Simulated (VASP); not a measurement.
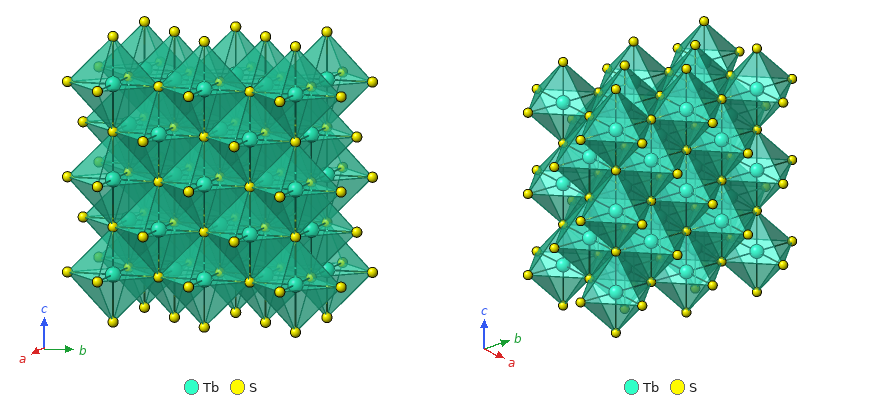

Polyhedra are drawn about Tb (bonds: S–Tb below 3.1 Å); other atoms are plain spheres. Two views of the same piece.

TbS (space group Fm-3m, No. 225): an entry of the Crystallography Open Database, as set up for an electronic-structure calculation.

What figure surrounds each Tb atom, and what does it share with the other drawn polyhedra?

Answer. Tb: TbS6 octahedron, sharing corners with six neighbours and edges with twelve neighbours.

How do these polyhedra hang together as a whole?

Answer. They form a three-dimensional framework of corner- and edge-sharing octahedra.

How far apart are the centres of linked polyhedra?

Answer. Centre to centre across a shared corner: 5.52 Å; across a shared edge: 3.90 Å.

Time and hardware: the PBE single point behind this (2 atoms in its input) took 2.9 min of wall time on one MPI rank of Intel Xeon Platinum 8488C (Sapphire Rapids). Command: `mpirun -np 1 vasp_std > vasp.out`. The host was shared, so the time is rough.
